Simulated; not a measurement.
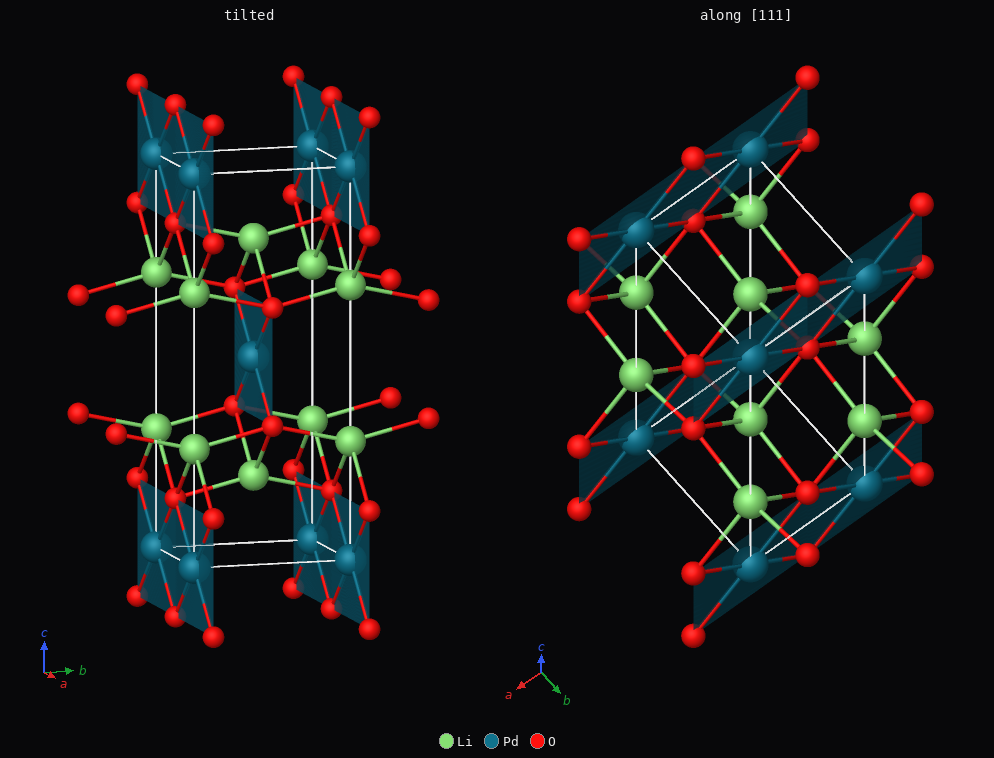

The crystal in a polyhedral representation, seen slightly off an axis and along [111]. The parallelepiped is the conventional unit cell. Some atoms of the next cells are drawn as well.

The solid is Li₂PdO₂. The atoms follow space group Immm (No. 71); the Bravais lattice is body-centred orthorhombic. Cell content 4 Li, 2 Pd, 4 O; Z = 2. The polyhedra are PdO4 squares; they share edges. Each Li has four O. The Pd atoms are each bonded to four O in a square planar arrangement. Each O atom is coordinated by four Li and two Pd. Some metal-metal contacts may not be counted. With all bonds counted the structure is a three-dimensional framework. Leaving out the bonds to Li, what remains is PdO2 chains along [100].

It goes back to a structure as deposited in the Crystallography Open Database. Earlier steps of the study may have refined or changed the cell and positions. It was the input of a calculation with the program.

Cost: the run behind this (5 atoms in its input) took 7.9 min (wall time) on one thread (processor not recorded). Launch command: `dft run input.yaml --threads 1 --pin off --max-ram 2560MiB --backend cpu --events-out ev --progress --plain --runs-dir out`. The program was a development build.
